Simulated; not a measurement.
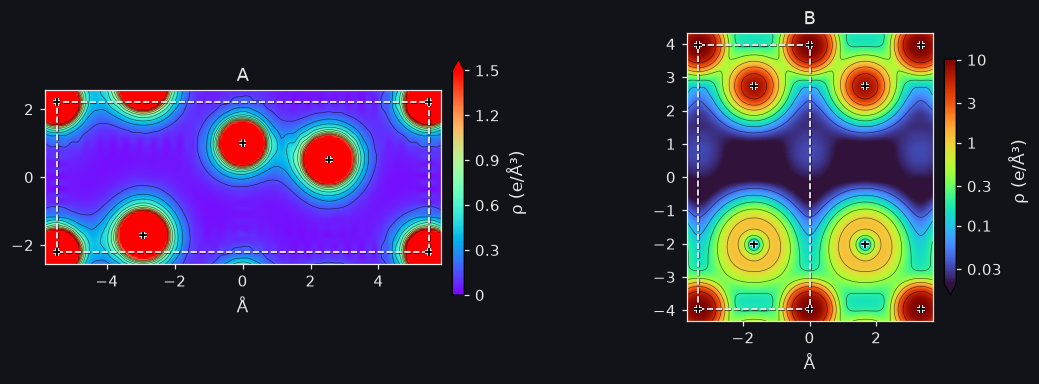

The valence electron density of 2 systems, each on a plane through atoms (crosses mark nuclei in the plane).

The calculation used DFT PBE+D3(BJ), scalar-relativistic, plane waves, PAW.

System 1: GeSe, the (010) plane of the conventional cell. Space group Pnma.

```xyz
8
Lattice="10.9599 0.0000 0.0000 0.0000 3.8765 0.0000 0.0000 0.0000 4.4301" Properties=species:S:1:pos:R:3 pbc="T T T"
Ge    1.3505    2.9074    3.9244
Ge    6.8304    2.9074    2.7208
Ge    4.1295    0.9691    1.7093
Ge    9.6094    0.9691    0.5057
Se    9.3669    2.9074    2.2240
Se    3.8869    2.9074    4.4211
Se    7.0730    0.9691    0.0090
Se    1.5930    0.9691    2.2061
```

System 2: TiBrO, the (010) plane of the conventional cell. Space group Pmmn; computed without spin polarisation.

```
CELL_PARAMETERS angstrom
3.34416 0.00000 0.00000
0.00000 3.99222 0.00000
0.00000 0.00000 7.93936
ATOMIC_POSITIONS crystal
Ti 0.00000 0.50000 0.08252
Ti 0.50000 0.00000 0.91748
Br 0.50000 0.50000 0.32753
Br 0.00000 0.00000 0.67247
O 0.50000 0.50000 0.92664
O 0.00000 0.00000 0.07336
```

Match each panel to its system.

Answer. Panel A is system 1, GeSe: the plane holds Ge and Se. Ge–Se (2.58 Å): the density is about 0.43 e/Å³ at the midpoint, with its minimum of 0.39 e/Å³ about 1.2 Å from Ge. Panel B is system 2, TiBrO: the plane holds Ti, Br and O. Ti–Br (2.57 Å): ρ is about 0.4 e/Å³ halfway.

Time and hardware: of two timed runs behind this (inputs of 6 to 8 atoms), the shorter took 23 s of wall time and the longer 37 s, on 4 threads of Arm Neoverse V1. For example: PBE+D3(BJ) single point, 37 s. Launch command: `dft run input.yaml --threads 4 --pin off --max-ram 10240MiB --backend cpu --events-out ev --progress --plain --runs-dir out`. The hosts were shared with other jobs. The program was a development build.
